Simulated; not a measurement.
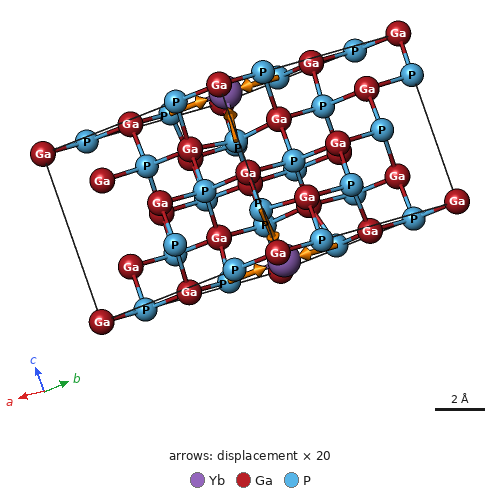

A relaxation of a defect cell of composition YbGa15P16. The starting structure is drawn; orange arrows show the displacements, 20 times their true length.

A ball-and-stick model of the cell of the calculation, seen from a free direction.

Computed with DFT PBE+U, scalar-relativistic, plane waves, PAW. Settings: plane-wave cutoff 420 eV; k-point mesh 2 × 2 × 2; occupations gaussian; smearing width 0.02 eV; mesh shifted by (0.5, 0.5, 0.5); U Yb 6.0 eV; collinear spin; atoms relaxed in a fixed cell; force threshold 0.03 eV/Å; at most 40 steps.

### Which element moves most?

Phosphorus: up to 0.10 Å, against 0.00 Å for ytterbium.

### What did the optimiser do to the structure, and how much energy did it gain?

The largest move is that of a P atom, 0.10 Å along +a. Yb and Ga stay in place. The cell stays as it was. Among the contacts that change: P–Yb 2.777 → 2.678 Å, Ga–P 2.302 → 2.337 Å, Ga–P 2.347 → 2.357 Å. Bond angles that change, for instance: P–Ga–P 92.7° → 95.2°, Yb–P–Ga 94.3° → 96.8°, Yb–P–Ga 100.7° → 103.1°. The energy falls by 0.159 eV per cell of the calculation in 3 geometry steps. The largest force component goes from 0.55 to 0.0098 eV/Å. The run took 90 s on 8 threads of Arm Neoverse V2, with other jobs on the host, peak memory 2.6 GiB.
